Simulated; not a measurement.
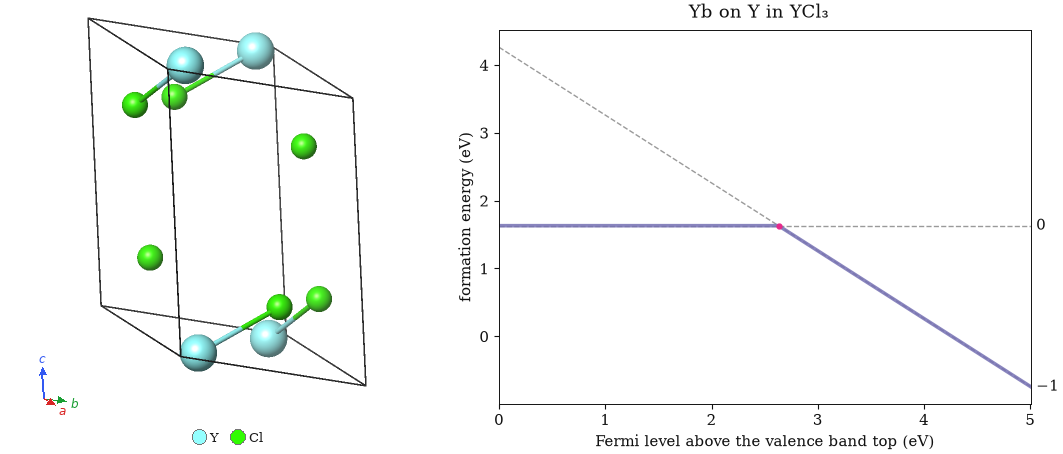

Method: plane-wave DFT with PAW datasets, no spin-orbit coupling: charge states of a defect in a supercell, each relaxed, energies with the Fermi level at the host's valence band top, point-charge and alignment terms added, levels over that top; states with a carrier in a band of the host get no energy and no level, and a charge is named only where none of them lies lower; host gap over the whole zone. Level: PBE.

- host atoms in supercell: 32
- wave cutoff: 420 eV
- k mesh: 2×2×2
- k shift: (0.5, 0.5, 0.5) (mesh steps)
- xc grid: 2
- gaussian smearing: 0.02 eV
- start displacement: 0 Å
- electrons started on: no chosen atoms
- host gap: 5.003 eV

Cell as given: a = 6.983 Å, b = 6.983 Å, c = 7.139 Å, α = 99.19°, β = 99.19°, γ = 119.94°; 8 atoms.

Figure. Formation energy of each charge state against the Fermi level for Yb on Y in YCl₃. The thick line follows the lowest charge state; the axis spans the host's computed gap. The cell is drawn beside the plot.

The stable charge changes at 2.63 eV (0/−1) above the valence band top. Of the charges run, the lowest is 0 at the valence band top, 0 at mid-gap and −1 at the conduction band bottom, 5.00 eV higher. With the Fermi level at mid-gap the formation energy is 1.6 eV against the elements' standard states.

Keep in mind: 4f shell without a U, which puts 4f levels too near the Fermi level; no random start, atoms held to the supercell's symmetry; open f or d shells may hold a state above the lowest; potential alignment in doubt; small supercell.

Wall time of the runs with 32 atoms in the input: PBE single point, 6.4 s; PBE relaxation (2 runs), 1.9 to 3.1 min each. They ran on 8 threads of Arm Neoverse V1. Launch command: `dft run input.yaml --threads 8 --pin off --max-ram 14336MiB --backend cpu --events-out ev --progress --plain --runs-dir out`. The times give a sense of scale, and aren't a controlled comparison. The machines were shared, and the program was a development build.
